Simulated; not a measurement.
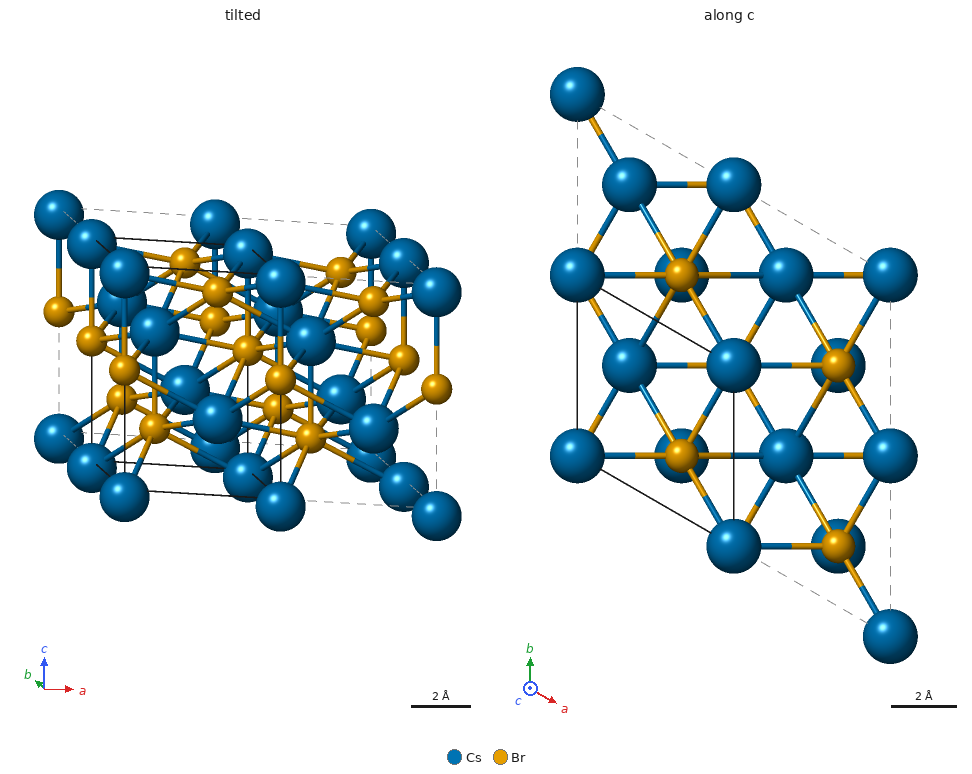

Drawn in the ball-and-stick manner and seen slightly off an axis and along the c axis. One conventional unit cell is drawn solid; the view covers 2×2×1 cells. Cell: a = 5.624 Å, b = 5.624 Å, c = 7.779 Å, α = 90.00°, β = 90.00°, γ = 120.00°.

- It has the composition CsBr.
- It is rhombohedral (trigonal R), space group R3m (No. 160).
- With Z = 3, the cell contains 3 Cs, 3 Br.
- Taking every contact within bonding distance, one finds Cs 7 and Br 7.

The cell started as a structure as deposited in the Crystallography Open Database. The cell was then strained or its atoms displaced on purpose. The program was used for an electronic-structure calculation on it.

At this level of theory the cell isn't at rest (compressed, at 5 GPa), so its distances can differ from those at equilibrium, the more so the softer the solid.

Run time: the PBE single point behind this (2 atoms in its input) took 10 s (wall time) on one thread (processor not recorded). The program was a development build.
